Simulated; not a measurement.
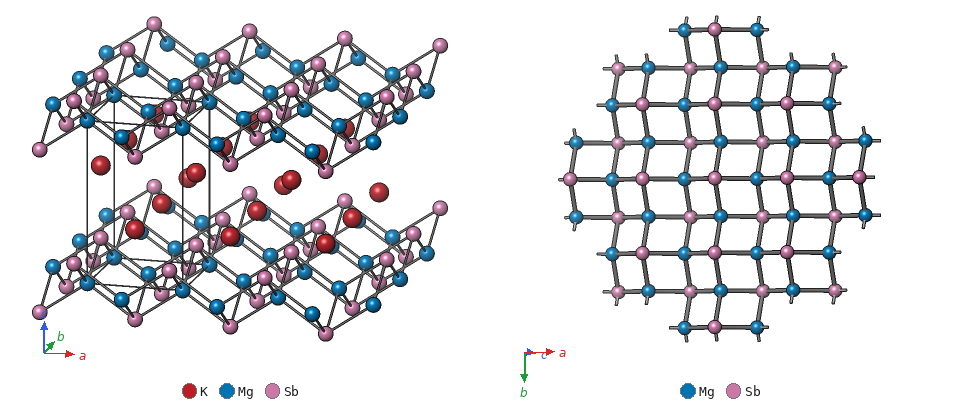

Left: the structure. Right: its underlying net. Nodes are coloured by element. One layer is drawn. Short stubs are edges that leave the cut-out.

KMgSb (space group P4/nmm, No. 129): a calculation's input that goes back to an entry of the Crystallography Open Database (an earlier step may have relaxed or displaced it).

Bonds are taken as Mg–Sb below 3.3 Å; K is left out of the net, as the electropositive filling of the structure. The graph is simplified in the usual way: terminal and isolated atoms are pruned, two-connected atoms become edges.

The result is a uninodal 4-connected, two-periodic (layers) net: Mg and Sb are 4-connected nodes. It is the sql net, known from the square lattice. The layers lie parallel to (001).

```json
{"node": "Mg and Sb", "links": "4", "point symbol": "4⁴·6²", "coordination sequence": "4 8 12 16 20 24 28 32 36 40"}
```

Cost: the PBE single point behind this (18 atoms in its input) needed 17 s on 4 threads (processor not recorded). Launch command: `dft run input.yaml --threads 4 --pin off --max-ram 5120MiB --backend cpu --events-out ev --progress --plain --runs-dir out`. The program was a development build.
